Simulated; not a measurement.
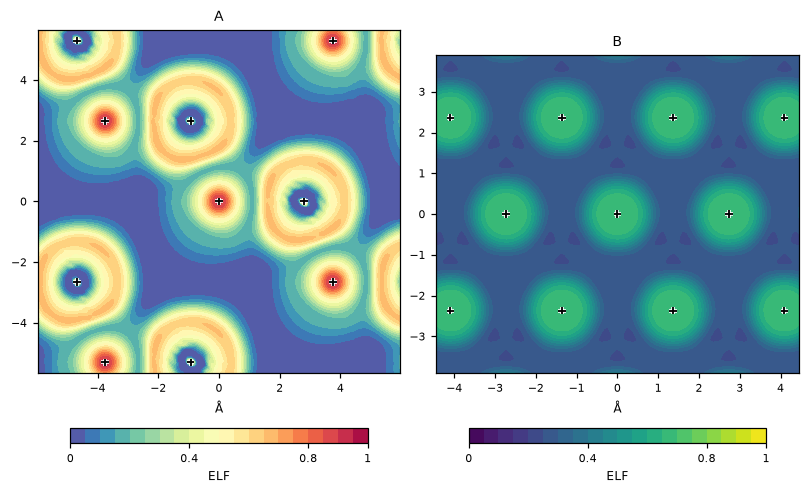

The electron localisation function of 2 systems, each on a plane through atoms (crosses mark nuclei in the plane).

Level of theory: DFT PBEsol, scalar-relativistic, plane waves, PAW.

System 1: CdTe, the (100) plane of the calculation cell. Space group F-43m; a cell that goes back to a database of computed crystals (as listed there, or changed since), not necessarily the ambient phase.

System 2: Pt, the (001) plane of the conventional cell. Space group P6₃/mmc; a cell that goes back to a database of computed crystals (as listed there, or changed since), not necessarily the ambient phase; computed pressure about 3 GPa in this cell.

Question: Match each panel to its system.

Answer: Panel A is system 1, CdTe: the plane holds Cd and Te. Cd–Te (2.81 Å): the ELF is about 0.50 at the midpoint. Panel B is system 2, Pt: the plane holds Pt. Pt–Pt (2.73 Å): the ELF is about 0.30 at the midpoint; no localised pair shows between them.

Wall-clock times: PBEsol single point (32 atoms), 13 s on 4 threads of AMD EPYC 9R45 (Zen 5); PBEsol cell relaxation (2 atoms), 24 s on one thread of Intel Xeon Platinum 8488C (Sapphire Rapids). Each time covers all that its run computed. The hosts were shared, and the program was a development build.
